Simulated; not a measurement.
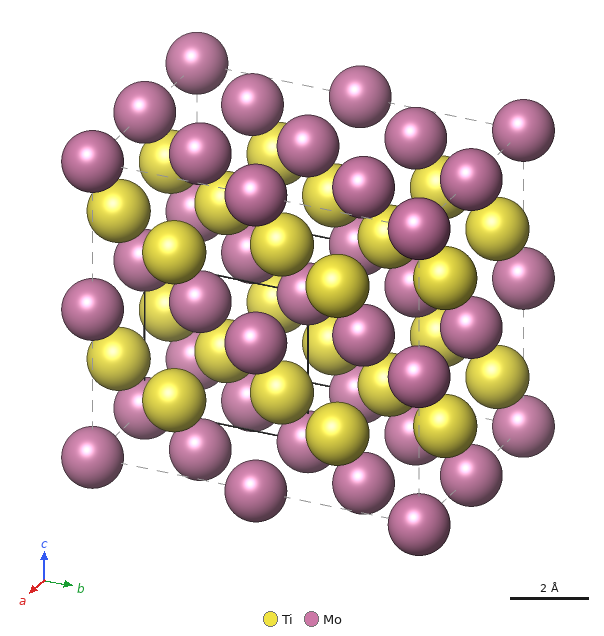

The figure gives a spheres-only picture of the atoms, viewed from a general direction. Solid lines give the conventional unit cell, repeated here 2×2×2 times.

What is this?

The structure is one of TiMo. The symmetry is that of Cmmm (No. 65), on a base-centred orthorhombic lattice. With Z = 2, the cell contains 2 Ti, 2 Mo. Ti is linked to four Mo and four Ti in a distorted cubic arrangement (about 2.7 Å to Mo, 2.8 Å to Ti). Mo bonds to four Ti and four Mo in a distorted cubic arrangement (about 2.7 Å to Ti, 2.8 Å to Mo). Some metal-metal contacts may not be counted.

The structure comes from a structure listed in the Materials Project. Atoms and cell were optimised with DFT r2SCAN, scalar-relativistic, plane waves, PAW.

Run time: the r2SCAN cell relaxation behind this (2 atoms in its input) needed 2.3 min (wall time) on one thread (processor not recorded). The program was a development build.
